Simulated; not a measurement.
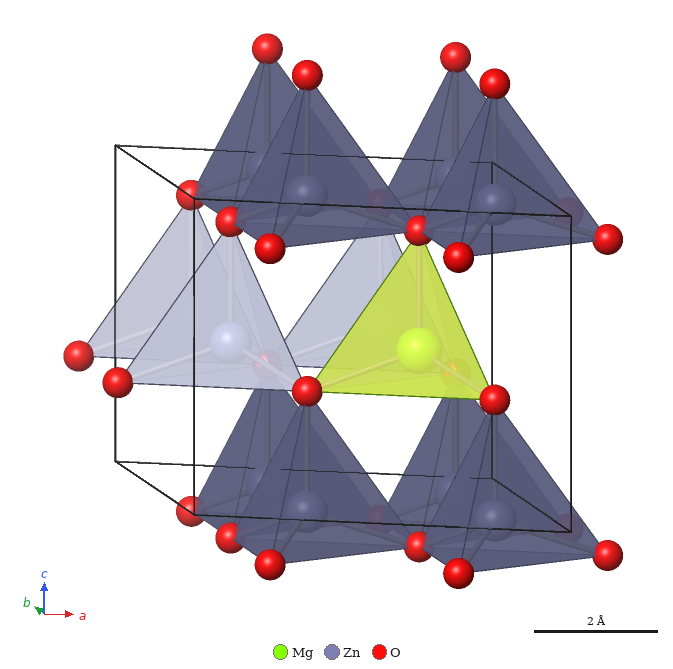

Polyhedral model, viewed slightly off an axis. The conventional unit cell is outlined; an atom on or near a face, edge or corner is repeated at each equivalent position. Some atoms of the next cells are drawn as well.

MgZn$_{7}$O$_{8}$, space group P3m1 (No. 156), a = 6.478 Å, b = 6.478 Å, c = 5.199 Å, α = 90.00°, β = 90.00°, γ = 120.00°. The cell started as a structure listed in the Materials Project. Earlier steps of the study, as a rule a relaxation of our own, may have changed the cell and positions, so they can lie some per cent off the listed ones. It went into a calculation with the program.

This one geometry was computed with an electronic-structure code (DFT, plane waves, PAW) at four levels of theory: r2SCAN, PBE, HSE06 and PBE0. It was relaxed beforehand with r2SCAN.

Which level gives the highest pressure at this volume, and what does that say about its equilibrium volume?

Answer. Highest: PBE (5.8 GPa), which points to the largest equilibrium volume. Lowest, with the smallest volume: r2SCAN (0.0 GPa). Levels within 0.5 GPa of each other can't be told apart.

How does the band gap change with the level of theory?

Answer. PBE: a gap of 1.10 eV, direct; r2SCAN: a gap of 1.54 eV, direct; HSE06: a gap of 2.82 eV, direct; PBE0: a gap of 3.50 eV, direct.

Collect the results in a table.

Answer.
| level | cutoff (eV) | k-mesh of the run's cell | gap (eV) | pressure (GPa) |
| --- | --- | --- | --- | --- |
| r2SCAN | 500 | 6×6×6 | 1.54 | 0.0 |
| PBE | 420 | 6×6×6 | 1.10 | 5.8 |
| HSE06 | 420 | 6×6×4 | 2.82 | 1.4 |
| PBE0 | 420 | 6×6×4 | 3.50 | 1.2 |

Gaps are taken on the k-mesh or band path of each run.

Wall times with 16 atoms in the input: r2SCAN single point, 12 s; PBE band structure, 16 s; PBE0 single point, 4.8 min; HSE06 single point, 4.8 min. They ran on one NVIDIA H100 GPU, with 2 threads of AMD EPYC 7R13 (Zen 3). Each time covers all that its run computed. The hosts were shared, so the times are rough. The program was a development build.
